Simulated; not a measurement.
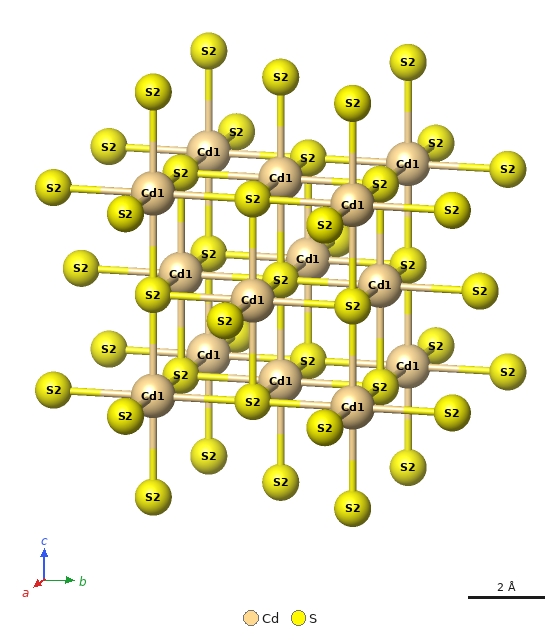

The starting point is a symmetric starting cell of CdS. The picture is a ball-and-stick view of the conventional cell (4 times the calculation's cell), seen slightly off an axis. Lengths and directions refer to the drawn axes.

Method: DFT PBEsol, scalar-relativistic, plane waves, PAW. Set-up: plane-wave cutoff 420 eV; k-point mesh 12 × 12 × 12; occupations gaussian; smearing width 0.05 eV; no spin polarisation.

Change: The cell is strained by −7.8 % along [1 −1 −1] and +4.2 % across it (volume +0.2 %), the atoms keeping their fractional coordinates. No relaxation follows. The starting cell wasn't computed here and needn't be at equilibrium, so pressure and forces aren't due to the change alone.

Input
```yaml
crystal:
  lattice:
    - [0.22025952, 2.6492815066, 2.6492815066]
    - [2.8695410266, 0.0, 2.8695410266]
    - [2.8695410266, 2.8695410266, 0.0]
  atoms:
    - { symbol: Cd, position: [0.0, 0.0, 0.0] }
    - { symbol: S, position: [0.5, 0.5, 0.5] }
basis:
  ecutwfc: 420
kpoints:
  mp_grid: { grid: [12, 12, 12] }
hamiltonian:
  xc: pbesol
scf:
  occupations: { method: gaussian, width: 0.05 }
output:
  forces: true
  stress: true
  eigenvalues: true
  write_density: true
  write_potential: true
  elf: true
  volumetric_format: npy
```

Run as
```bash
dft run input.yaml --threads 1 --pin off --max-ram 1331MiB --backend cpu --events-out ev --progress --plain --runs-dir out
```

Question: What does the calculation give for the changed structure?

Answer: The pressure is −4.6 GPa (not all of it need come from the change, since the unchanged cell can be under pressure at this level too). The principal stresses (compression positive) are 0.1 GPa along [1 −1 −1] and −7.0 GPa across it. All forces vanish by symmetry. Among the bonded contacts that change: Cd–S 2.753 → 2.764 Å. The space group (tolerance 0.01 Å) goes from Fm-3m (No. 225) to R-3m (No. 166).

Drawn alike, the variant:

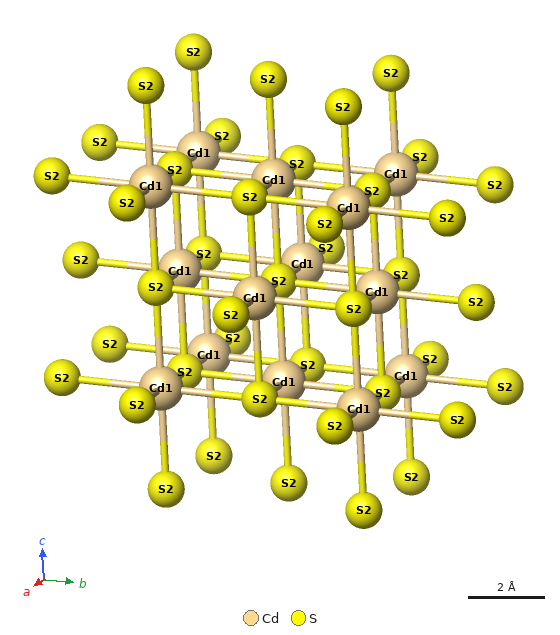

The PBEsol single point behind this (2 atoms in its input) took 15 s of wall time on one thread (processor not recorded). The program was a development build.
